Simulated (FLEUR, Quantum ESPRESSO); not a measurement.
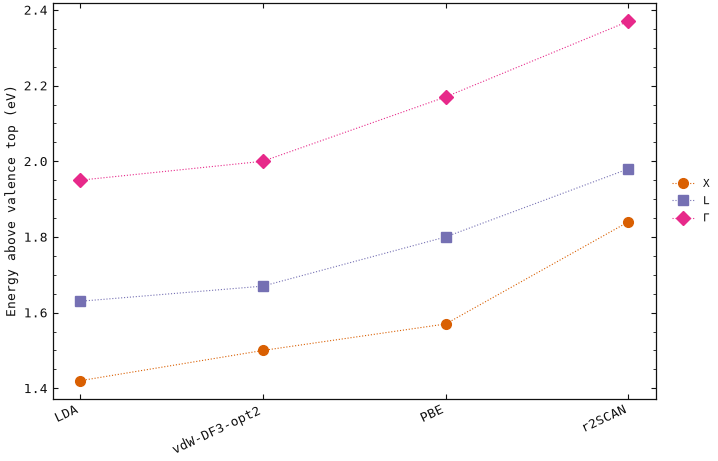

Lowest conduction level at each named k point, counted from the valence-band top at Γ, by several methods on one cell of zincblende GaP, space group F-43m (No. 216), 2 atoms in the primitive cell; cubic a = 5.377 Å. All runs are without spin-orbit coupling and carry no moments.

Question: How do the methods rank at X?

Answer: From low to high: LDA 1.42, vdW-DF3-opt2 1.50, PBE 1.57, r2SCAN 1.84 eV. Too close to rank are LDA against vdW-DF3-opt2 (different programs, potentials and cutoffs) and vdW-DF3-opt2 against PBE (different programs, potentials and cutoffs).

Question: Do the methods agree on which of these conduction levels is lowest?

Answer: Yes: all put it at X.

| method | program | X (eV) | L (eV) | Γ (eV) |
| --- | --- | --- | --- | --- |
| LDA | FLEUR | 1.42 | 1.63 | 1.95 |
| vdW-DF3-opt2 | Quantum ESPRESSO | 1.50 | 1.67 | 2.00 |
| PBE | FLEUR | 1.57 | 1.80 | 2.17 |
| r2SCAN | Quantum ESPRESSO | 1.84 | 1.98 | 2.37 |

Settings. LDA: all-electron, 8×8×8 k mesh, Fermi-Dirac smearing of 0.05 eV (FLEUR MaX-R8.1 (later development tree)). vdW-DF3-opt2: PseudoDojo 0.4.1 SR PBE standard, 8×8×8 k mesh, 1088 eV cutoff, Fermi-Dirac smearing of 0.05 eV (Quantum ESPRESSO). PBE: all-electron, 8×8×8 k mesh, Fermi-Dirac smearing of 0.05 eV (FLEUR MaX-R8.1 (later development tree)). r2SCAN: SG15 PBE 1.2, 6×6×6 k mesh, 1197 eV cutoff, Fermi-Dirac smearing of 0.05 eV (Quantum ESPRESSO).

These are four of the 10 methods that were run on this cell. Runs that lie over 0.07 eV from the median of the programs for their method weren't drawn. The runs come from different programs and meshes, which adds differences of its own. Measured GaP has its conduction bottom near X; the order of its valleys hangs on the functional and the volume. LDA, GGA and most meta-GGA functionals understate gaps. vdW-DF3-opt2 and r2SCAN: the potentials were made for another functional.

Wall time of the runs with 2 atoms in the input: vdW-DF3-opt2 single point in Quantum ESPRESSO, 90 s on one thread; r2SCAN single point in Quantum ESPRESSO, 98 s on 4 MPI ranks. They ran on various Arm Neoverse and Intel Xeon processors. The times give a sense of scale, and aren't a controlled comparison. The hosts were shared with other jobs. The version of Quantum ESPRESSO was 7.5.
